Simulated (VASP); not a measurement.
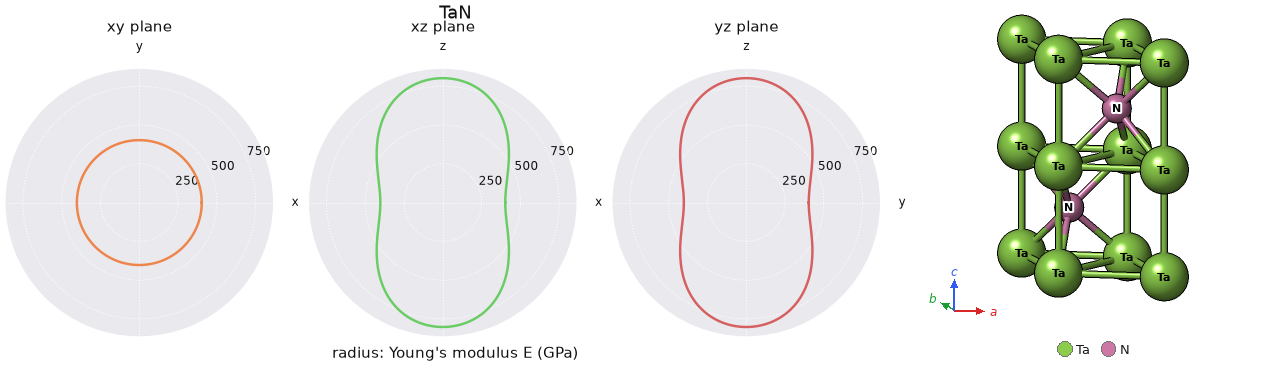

The figure shows the Young's modulus as a function of direction in the xy, xz and yz planes for TaN, space group P6_3/mmc (No. 194). The cell is drawn beside the plot.

Starting cell:
```xyz
4
Lattice="2.8886 0.0000 0.0000 -1.4443 2.5016 0.0000 0.0000 0.0000 5.8752" Properties=species:S:1:pos:R:3 pbc="T T T"
Ta    0.0000    0.0000    2.9376
Ta    0.0000    0.0000    0.0000
N     0.0000    1.6677    1.4688
N     1.4443    0.8339    4.4064
```

How it was computed, with VASP 6.6.1: plane-wave DFT, no spin polarisation; elastic constants in Voigt order on the axes of the given cell. Level: PBEsol.

k mesh 7×7×4; occupations Fermi–Dirac; smearing width 0.05 eV; potentials VASP PAW PBE potentials, recommended; wave cutoff 600 eV; read at relaxed cell.

The cell shown is the relaxed one, at which the result was read.

**Between which limits does E lie over all directions?**

Over all directions E runs from 403 to 802 GPa, a ratio of 1.99.

**What is E along the Cartesian axes and along their diagonal?**

E is 403 GPa along x, 403 GPa along y and 802 GPa along z, and 522 GPa along the body diagonal x + y + z.

The PBEsol elastic-constant run behind this (4 atoms in its input) took 13 min of wall time on one MPI rank of AMD EPYC 9R45 (Zen 5). The command was `mpirun -np 1 vasp_std > vasp.out`. The host was shared, so the time is rough.
